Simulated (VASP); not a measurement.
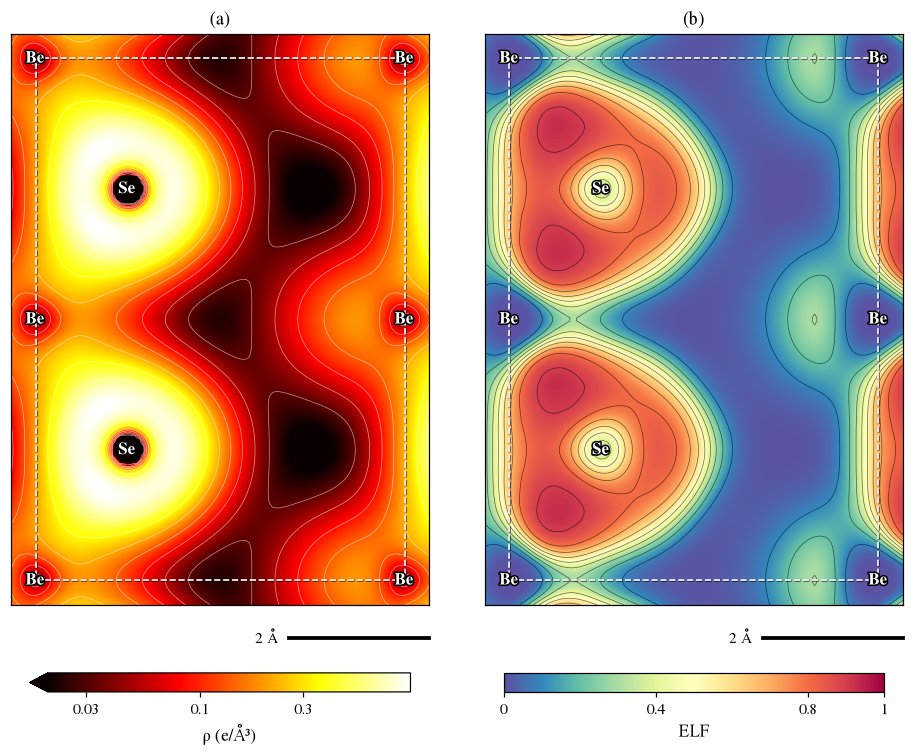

*BeSe. (a) valence charge density (pseudo); (b) ELF on the (011) plane of the conventional cell.*

Space group F-43m; computed pressure about −3 GPa in this cell.

These are results of VASP, VASP Kohn-Sham DFT of a periodic cell, PBE, VASP PAW PBE potentials, recommended, not measurements.

The density is the valence pseudo-density of a PAW calculation; it isn't the true density close to the nuclei.

```cif
data_structure
_symmetry_space_group_name_H-M 'P 1'
_symmetry_Int_Tables_number 1
_cell_length_a 5.2652
_cell_length_b 5.2652
_cell_length_c 5.2652
_cell_angle_alpha 90.000
_cell_angle_beta 90.000
_cell_angle_gamma 90.000
_cell_volume 145.96
loop_
_atom_site_label
_atom_site_type_symbol
_atom_site_fract_x
_atom_site_fract_y
_atom_site_fract_z
_atom_site_occupancy
Be1 Be 0.50000 0.50000 0.00000 1
Be2 Be 0.00000 0.50000 0.50000 1
Be3 Be 0.00000 0.00000 0.00000 1
Be4 Be 0.50000 0.00000 0.50000 1
Se1 Se 0.25000 0.75000 0.25000 1
Se2 Se 0.75000 0.75000 0.75000 1
Se3 Se 0.75000 0.25000 0.25000 1
Se4 Se 0.25000 0.25000 0.75000 1
```

### Describe what can be read from this map.

The plane passes through Be and Se nuclei.
Be–Se (2.28 Å): ρ at the midpoint is about 0.54 e/Å³; the ELF peaks at about 0.95 between the atoms; a shared but strongly polarised pair.
Between the atoms the lowest density in this plane is 0.02 e/Å³.

### Does the calculation make it a metal, or give it a gap?

It is gapped, with a Kohn–Sham gap of 2.8 eV on the k-point mesh, an upper bound to the gap of this method.

Timing: the PBE single point behind this (2 atoms in its input) took 17 s on one MPI rank of AMD EPYC 7R43 (Zen 3). The command was `mpirun -np 1 vasp_std > vasp.out`. The host was shared, so the time is rough.
